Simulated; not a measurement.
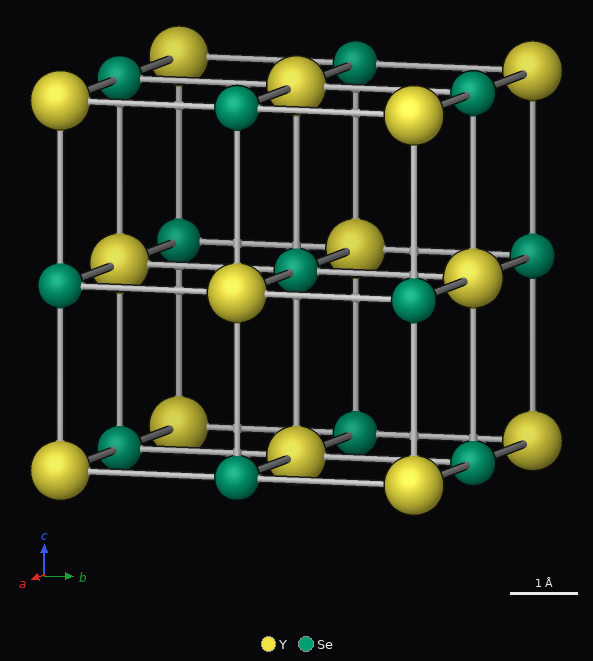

Normal modes of crystalline YSe, space group Fm-3m (No. 225), at the zone centre. Style: ball-and-stick. Shown: the conventional cell (4 times the calculation's cell), slightly off an axis. Lengths and directions refer to the drawn axes.

These are results of DFT LDA, scalar-relativistic, plane waves, PAW, not measurements.

Input
```yaml
crystal:
  lattice:
    - [0.0, 2.8223017883, 2.8223017883]
    - [2.8223017883, 0.0, 2.8223017883]
    - [2.8223017883, 2.8223017883, 0.0]
  atoms:
    - { symbol: "Y", position: [0.0, 0.0, 0.0] }
    - { symbol: Se, position: [0.5, 0.5, 0.5] }
basis:
  ecutwfc: 420
kpoints:
  mp_grid: { grid: [12, 12, 12] }
hamiltonian:
  xc: lda
scf:
  occupations: { method: fermi_dirac, width: 0.15 }
output:
  eigenvalues: true
phonons:
  method: dfpt
  eigenvectors: true
```

Launched with:
```bash
dft run input.yaml --threads 1 --pin off --max-ram 3072MiB --backend cpu --events-out ev --progress --plain --runs-dir out
```

The frequencies depend somewhat on the k-mesh and the smearing.

Give the spectrum at this point.

Answer. The calculation's cell holds 2 atoms, so there are 3 optical modes, in 1 level. The optical modes span T₁u. No level is unstable.

```json
{"level": "1", "symmetry": "T₁u", "frequency (cm⁻¹)": "218", "activity": "infrared-active"}
```

In this calculation the crystal has no gap, so free carriers would screen its infrared response.

The modes drawn as arrows (one member of each degenerate set):

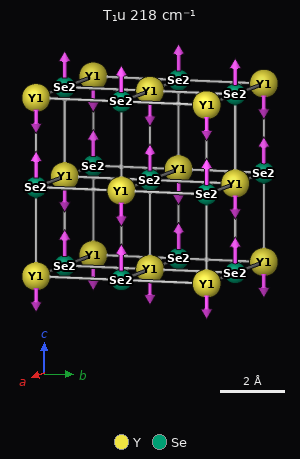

A run of the LDA phonon calculation behind this took 77 s of wall time on one thread of Arm Neoverse N1, with a peak memory of 0.69 GiB. The host was shared, and the program was a development build.
